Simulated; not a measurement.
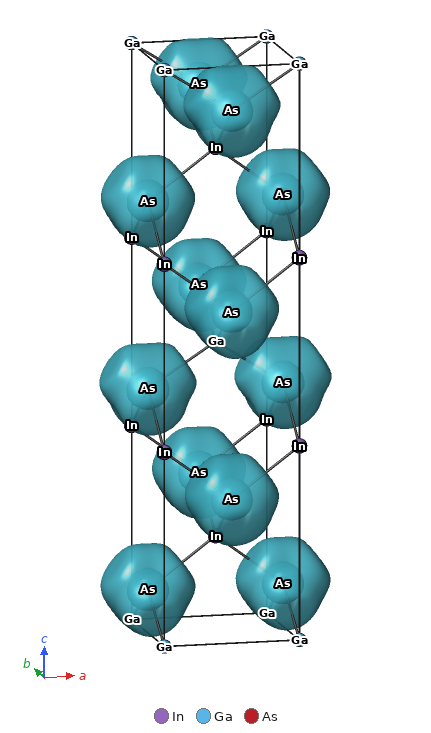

*In2GaAs3. Isosurface of the ELF at 0.55 (cyan), seen slightly off an axis. Core shells and regions of very low density are left out. Sticks mark near contacts.*

Space group I-4m2; a structure from a database of computed crystals, not necessarily the ambient phase; computed pressure about −3 GPa in this cell.

Theory: DFT PBEsol, scalar-relativistic, plane waves, PAW.

```xyz
12
Lattice="4.2804 0.0000 0.0000 0.0000 4.2804 0.0000 0.0000 0.0000 18.1201" Properties=species:S:1:pos:R:3 pbc="T T T"
In    0.0000    0.0000    6.1021
In    2.1402    2.1402   15.1622
In    2.1402    2.1402    2.9579
In    0.0000    0.0000   12.0180
Ga    0.0000    0.0000    0.0000
Ga    2.1402    2.1402    9.0601
As    2.1402    0.0000    4.5300
As    0.0000    2.1402   13.5901
As    0.0000    2.1402    1.3675
As    2.1402    0.0000   10.4276
As    0.0000    2.1402    7.6925
As    2.1402    0.0000   16.7524
```

> Identify the bonds, lone pairs and shells in this picture.

At this value the surface marks out six regions on As in which the atom's valence shell and bonds are merged, counted in one cell of 12 atoms. Any copies at cell faces, edges or corners count once.

Values along the shortest contacts:
Ga–As (2.54 Å): the ELF peaks at about 0.75 between the atoms. In–As (2.66 Å): the ELF peaks at about 0.75 between the atoms.

> Does the calculation give a band gap?

It has no gap at the Fermi level at this level of theory.

Time and hardware: the PBEsol single point behind this (6 atoms in its input) took 2.3 min of wall time on one thread of Intel Xeon at 2.7 GHz, with a peak memory of 1.1 GiB. Command: `dft run input.yaml --threads 1 --pin off --max-ram 2560MiB --backend cpu --events-out ev --progress --plain --runs-dir out`. The host was shared, so the time is rough. The program was a development build.
